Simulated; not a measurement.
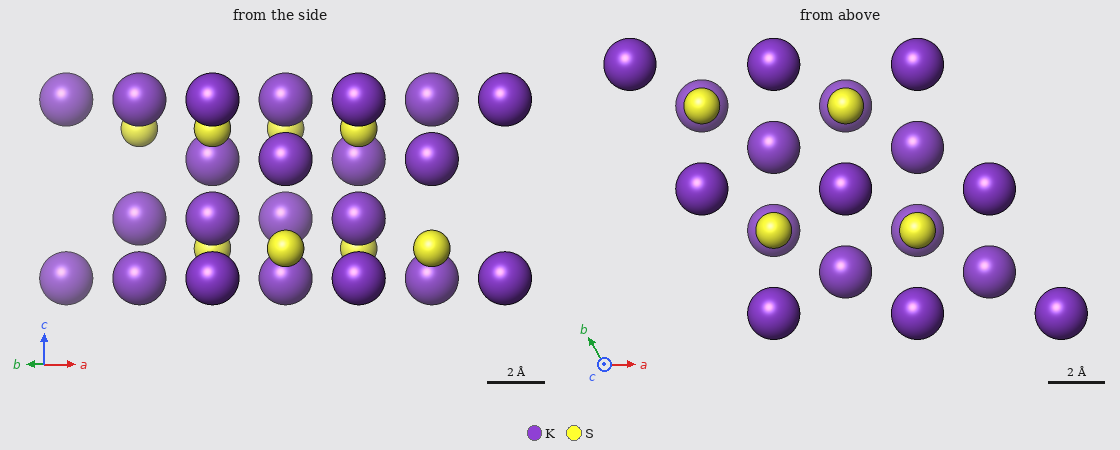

A spheres-only picture of a periodic slab, seen from the side and from above. The surface normal points up in side views; the vacuum is left out. 2×2 cells are drawn in the plane, with atoms at the edges repeated.

The cell holds 4 K, 2 S. The slab was cut from bulk K2S (Fm-3m).

### What do the upper and lower surfaces expose?

The top face ends in K, the bottom face in K. The two faces are alike.

### What is its extent along the surface normal?

About 6 Å from the lowest to the highest atom.

### Count the planes and say what each contains, starting at the top.

Six planes: K / S / K / K / S / K.

### What are the Miller indices of the surface?

(1 1 1).

Setup: unnamed code, DFT PBEsol, scalar-relativistic, plane waves, PAW; a plane-wave cutoff of 420 eV, k-points on a 6×6×1 grid, Gaussian smearing of 0.05 eV, no spin polarisation.

### At what depth below vacuum (top side) do the band edges lie?

The valence edge lies 3.28 eV below it (ionisation potential) and the conduction edge 1.18 eV (electron affinity). These are Kohn-Sham band edges, only estimates of the true removal and addition energies, and on cut faces they can belong to dangling-bond states in place of the bulk bands.

Origin of the cell: a structure based on an entry of the Crystallography Open Database, from which, or from its relaxed cell, a slab was cut. The atoms were relaxed in a fixed cell with the program, DFT PBEsol, scalar-relativistic, plane waves, PAW, but for three held in place.

A run of the PBEsol relaxation behind this (6 atoms in its input) took 27 s on one thread of Arm Neoverse V2, with a peak memory of 0.54 GiB. The command was `dft run input.yaml --threads 1 --pin off --max-ram 2560MiB --backend cpu --events-out ev --progress --plain --runs-dir out`. The host was shared, so the time is rough. The program was a development build.
